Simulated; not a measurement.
System: Ag₃Au, space group Pm-3m (No. 221).

Input file:
```
crystal:
  lattice:
    - [4.147491706, 0.0, 0.0]
    - [0.0, 4.147491706, 0.0]
    - [0.0, 0.0, 4.147491706]
  atoms:
    - { symbol: Ag, position: [0.5, 0.0, 0.5] }
    - { symbol: Ag, position: [0.0, 0.5, 0.5] }
    - { symbol: Ag, position: [0.5, 0.5, 0.0] }
    - { symbol: Au, position: [0.0, 0.0, 0.0] }
basis:
  ecutwfc: 420
kpoints:
  mp_grid: { grid: [10, 10, 10] }
hamiltonian:
  xc: pbe
scf:
  occupations: { method: fermi_dirac, width: 0.15 }
output:
  eigenvalues: true
phonons:
  method: dfpt
  eigenvectors: true
  qmesh: [2, 2, 2]
  temperatures: { t_max: 1000, t_step: 100 }
  qpath:
    path:
      - [[0.0, 0.0, 0.0], [0.0, 0.5, 0.0], [0.5, 0.5, 0.0], [0.0, 0.0, 0.0], [0.5, 0.5, 0.5], [0.0, 0.5, 0.0]]
      - [[0.5, 0.5, 0.5], [0.5, 0.5, 0.0]]
    npoints: 8
```

Launched with:
```bash
dft run input.yaml --threads 2 --pin off --max-ram 6144MiB --backend cpu --events-out ev --progress --plain --runs-dir out
```

Computed with an electronic-structure code: harmonic phonon frequencies at the irreducible points of a q mesh with atoms at rest in the given cell, q in fractions of the reciprocal cell vectors, no long-range term at q = 0, imaginary frequencies are negative, the first points where there are many; plane waves with PAW datasets. Level: PBE, no spin polarisation.

wave cutoff 420 eV; k mesh 10×10×10; occupations Fermi–Dirac; smearing width 0.15 eV; pressure 0 GPa; phonon method linear response; q mesh 2×2×2.

Predict the phonon frequencies at several wave vectors (in fractions of the reciprocal vectors of the given cell).

No frequency is imaginary, so the structure is stable to these displacements at the wave vectors computed. The highest mode among the wave vectors computed lies at 158.3 cm⁻¹, at (−0.5 −0.5 −0.5).

```tsv
at	frequency (cm⁻¹)
(0 0 0)	0.0
(0 0 0)	0.0
(0 0 0)	0.0
(0 0 0)	92.5
(0 0 0)	92.5
(0 0 0)	92.5
(0 0 0)	104.8
(0 0 0)	104.8
(0 0 0)	104.8
(0 0 0)	153.5
(0 0 0)	153.5
(0 0 0)	153.5
(0 0 -0.5)	60.2
(0 0 -0.5)	60.2
(0 0 -0.5)	74.5
(0 0 -0.5)	74.5
(0 0 -0.5)	82.3
(0 0 -0.5)	102.7
(0 0 -0.5)	110.8
(0 0 -0.5)	121.1
(0 0 -0.5)	121.1
(0 0 -0.5)	121.6
(0 0 -0.5)	131.0
(0 0 -0.5)	131.0
(0 -0.5 -0.5)	61.2
(0 -0.5 -0.5)	61.2
(0 -0.5 -0.5)	69.7
(0 -0.5 -0.5)	69.8
(0 -0.5 -0.5)	76.0
(0 -0.5 -0.5)	104.9
(0 -0.5 -0.5)	106.2
(0 -0.5 -0.5)	106.2
(0 -0.5 -0.5)	128.4
(0 -0.5 -0.5)	128.4
(0 -0.5 -0.5)	136.8
(0 -0.5 -0.5)	142.5
(-0.5 -0.5 -0.5)	62.0
(-0.5 -0.5 -0.5)	62.0
(-0.5 -0.5 -0.5)	62.0
(-0.5 -0.5 -0.5)	70.1
(-0.5 -0.5 -0.5)	70.1
(-0.5 -0.5 -0.5)	70.1
(-0.5 -0.5 -0.5)	70.8
(-0.5 -0.5 -0.5)	70.8
(-0.5 -0.5 -0.5)	155.2
(-0.5 -0.5 -0.5)	155.2
(-0.5 -0.5 -0.5)	155.2
(-0.5 -0.5 -0.5)	158.3
```

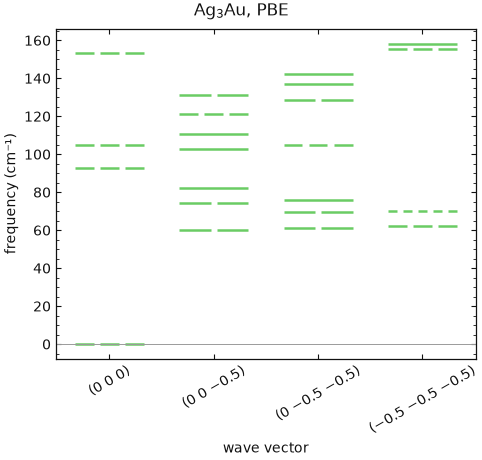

Imaginary frequencies are drawn as negative.

Caveats: metal sensitive to the k mesh.

Timing: the PBE phonon run behind this took 11 min of wall time on 2 threads of AMD EPYC 7R43 (Zen 3), with a peak memory of 1.8 GiB. The host was shared with other jobs. The program was a development build.
